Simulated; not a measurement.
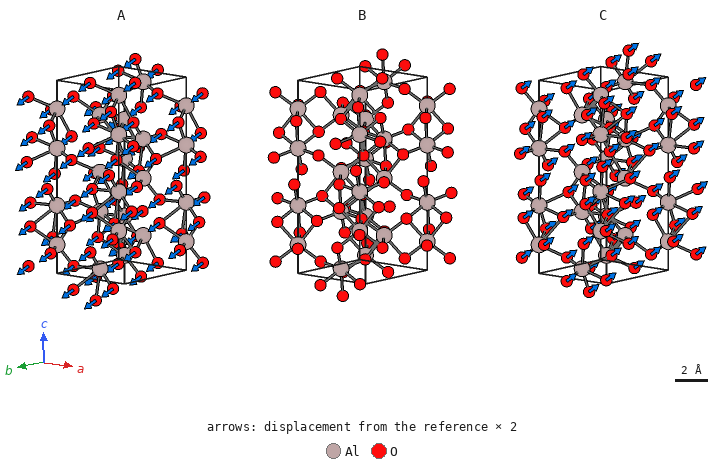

A crystal of Al2O3 (R-3c): the whole O sublattice is shifted rigidly, towards the nearest copy of atom 3 (Al) at 1.856 Å, all else fixed. A ball-and-stick model of the conventional cell (3 times the calculation's cell), repeated 1 × 1 × 1 with one cell outlined, seen from a free direction. Blue arrows: displacements from the reference. Lengths and directions refer to the drawn axes.

Computed with an electronic-structure code, DFT r2SCAN, scalar-relativistic, plane waves, PAW. (plane-wave cutoff 500 eV; k-point mesh 6 × 6 × 6; occupations gaussian; smearing width 0.05 eV; no spin polarisation). Energies (free energies at the smearing named) are counted from the relaxed crystal.

Rank the frames from lowest to highest energy.

Lowest first: B (the displacement 0.00 Å, 0.00 eV/cell), C (the displacement 0.4375 Å, 6.20 eV/cell), A (the displacement −0.50 Å, 8.84 eV/cell). Over the whole scan: the lowest computed point lies at the displacement 0.00 Å (0.00 eV/cell). A fit over the points gives a curvature at zero of about 50 eV/Å² per cell. The well is symmetric. At the highest point the shortest interatomic distance is 1.36 Å, against 1.86 Å in the reference. The distortion takes the space group from R-3c to P1.

Time and hardware: 9 of the runs behind this (r2SCAN single point; inputs of 10 atoms) took 3.2 to 15 s of wall time each (median 13 s), on 2 threads of AMD EPYC 9R45 (Zen 5). Launch command: `dft run input.yaml --threads 2 --pin off --max-ram 5120MiB --backend cpu --events-out ev --progress --plain --runs-dir out`. The hosts were shared with other jobs. The program was a development build.
